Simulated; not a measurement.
```yaml
crystal:
  lattice:
    - [4.14855, 0.00000, 0.00000]
    - [-2.07427, 3.59275, 0.00000]
    - [0.00000, 0.00000, 4.09761]
  atoms:
    - { symbol: Sm, position: [0.00000, 0.00000, 0.00000] }
    - { symbol: Ga, position: [0.66667, 0.33333, 0.50000] }
    - { symbol: Ga, position: [0.33333, 0.66667, 0.50000] }
```

Space group P6/mmm; computed pressure about 10 GPa in this cell; the SCF solution may not be the lowest one; no Hubbard U on the f states and no spin–orbit coupling; the program warned that a lower state may break the symmetry and an open shell was started evenly filled; spin-polarised.

Theory: Kohn-Sham DFT of a periodic cell, PBE, built-in PAW.

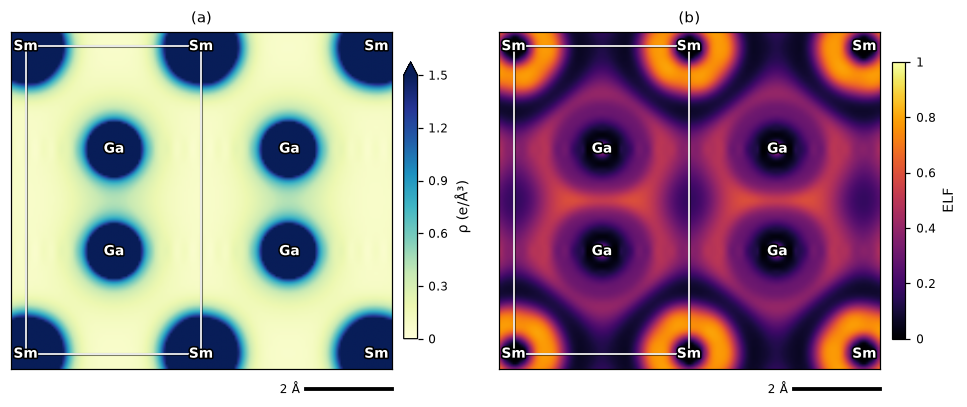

SmGa$_{2}$. (a) valence electron density; (b) ELF on the (110) plane of the conventional cell.

Core electrons are frozen (PAW), and the valence fields are smoothed inside the atomic spheres.

> Describe what can be read from this map.

The plane passes through Sm and Ga nuclei.
Ga–Ga (2.40 Å): ρ is about 0.43 e/Å³ halfway; the ELF reaches about 0.50 near the midpoint.
Sm–Ga (3.15 Å): the density is about 0.15 e/Å³ at the midpoint; the ELF is about 0.15 at the midpoint; no localised pair shows between them.
Between the atoms the lowest density in this plane is 0.06 e/Å³.
The features right at Sm lie inside the PAW spheres, where the map follows smoothed inner orbitals and isn't to be read closely.

> Which magnetic arrangement did the calculation end in?

Parallel moments, as they must be, since the calculation's own cell holds one magnetic site; site moments Sm: +5.5 μB in one cell of 3 atoms.

The PBE single point behind this (3 atoms in its input) took 39 s (wall time) on 2 threads of Arm Neoverse V1, with a peak memory of 0.44 GiB. The command was `dft run input.yaml --threads 2 --pin off --max-ram 5120MiB --backend cpu --events-out ev --progress --plain --runs-dir out`. The host was shared, so the time is rough. The program was a development build.
